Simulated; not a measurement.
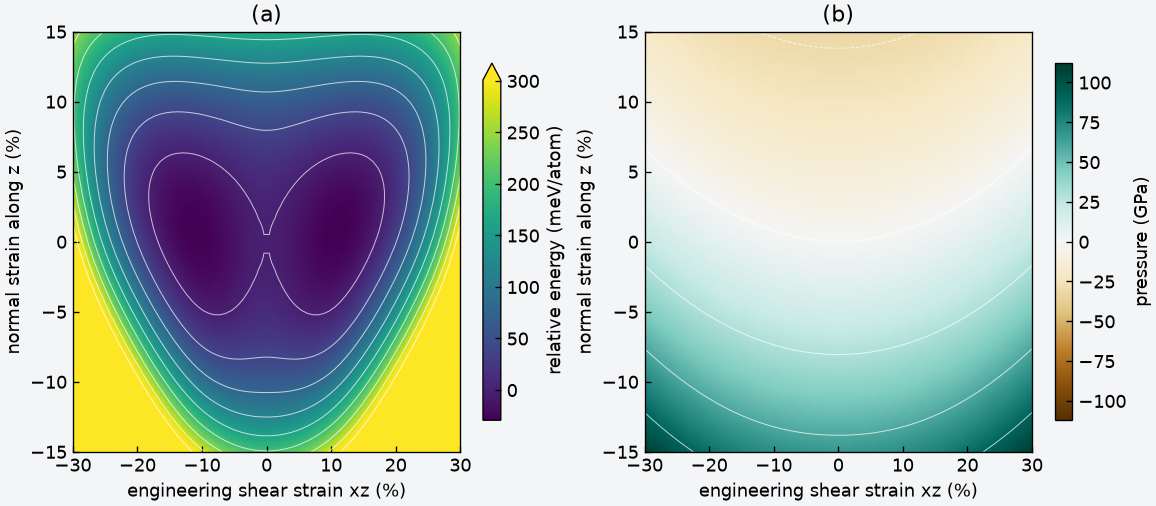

W (Fm-3m, No. 225; 1 atom in the cell). The energy is mapped over two homogeneous strains (x, y and z along the cube axes). The first coordinate is: engineering shear strain xz; the second: normal strain along z. Nothing is relaxed (symmetry fixes all fractional coordinates). The scan uses a 7 × 7 grid; 28 points were computed and 21 follow by symmetry. Points are written as (first, second). Energies: meV/atom, counted from the relaxed crystal. Theory: DFT PBEsol, scalar-relativistic, plane waves, PAW. Settings: cutoff 420 eV, k-mesh 20×20×20, gaussian smearing 0.15 eV, no spin polarisation.

Panel (a) is the energy and panel (b) the computed pressure on the same grid.

In the figure: a smooth colour map with a few white contour lines, one colour for all values above the top of the scale. Between grid points the surface is interpolated.

Q: How does the pressure vary over the map, and what is it at the lowest grid point?

A: It runs from −32 GPa at (0 %, 15 %) to 112 GPa at (−30 %, −15 %). At the lowest grid point, (−10 %, 0 %), it is 2 GPa.

PAW datasets: the set soft_1.

Run time: the run behind this needed 8.1 min of wall time on one thread of Intel Xeon Platinum 8488C (Sapphire Rapids). Launch command: `dft run input.yaml --threads 1 --pin off --max-ram 2048MiB --backend cpu --events-out ev --progress --plain --runs-dir out`. The host was shared with other jobs. The program was a development build.
